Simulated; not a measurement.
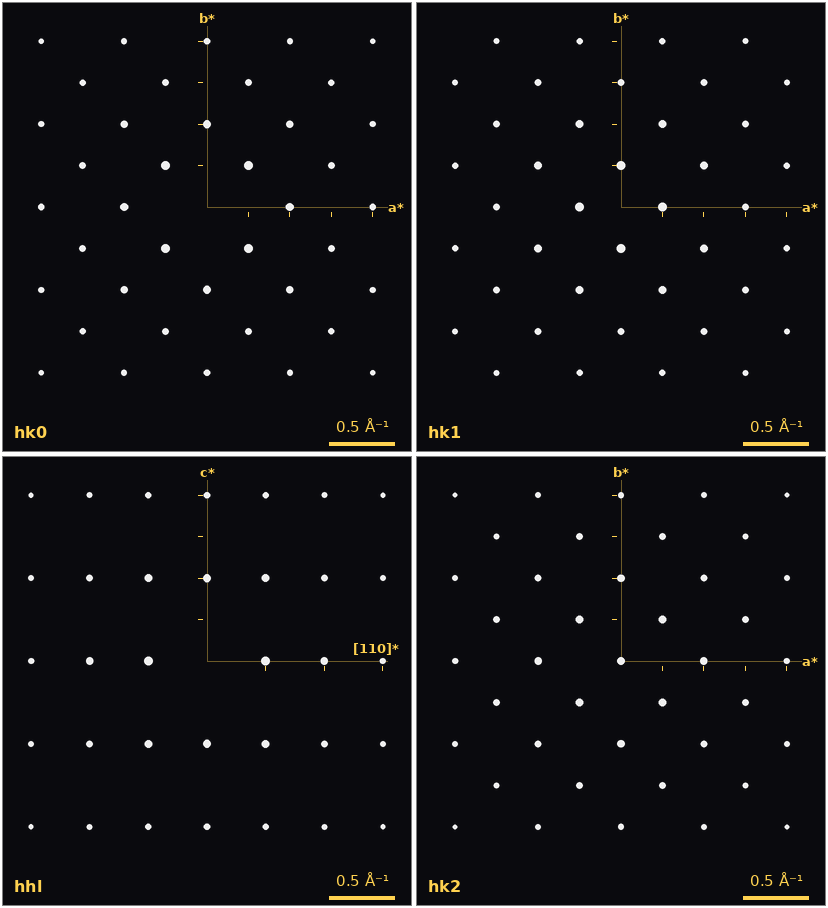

Simulated precession-type sections (X-rays; kinematic intensities, B = 0.5 Å²). The ticks mark integer indices of the conventional cell.

**Read the reciprocal cell and give the direct cell.**

a* = 0.324, b* = 0.324, c* = 0.324 Å⁻¹; the cell is cubic with a = 3.09 Å.

**List the systematic absences.**

Reflections are present only under these conditions. hkl: h + k + l = 2n; hk0: h + k = 2n; hhl: l = 2n; h00: h = 2n. The lattice is body-centred (I).

**Which space groups fit?**

The intensities have Laue symmetry m-3m (the hk0 layer shows 4mm, hk1 shows 4mm). With these conditions the candidates are I432 (No. 211), I-43m (No. 217), Im-3m (No. 229). Diffraction geometry alone does not choose among them; the structure has Im-3m. The compound is Mo. Structure: the geometry relaxed (final pressure about 20 GPa) with DFT, PAW plane waves, pbe, spin-orbit.

Timing: the run behind this took 49 s on 2 threads of Intel Xeon Platinum 8488C (Sapphire Rapids). The command was `dft run input.yaml --threads 2 --pin off --max-ram 3584MiB --backend cpu --events-out ev --progress --plain --runs-dir out`. The host was shared, and the program was a development build.
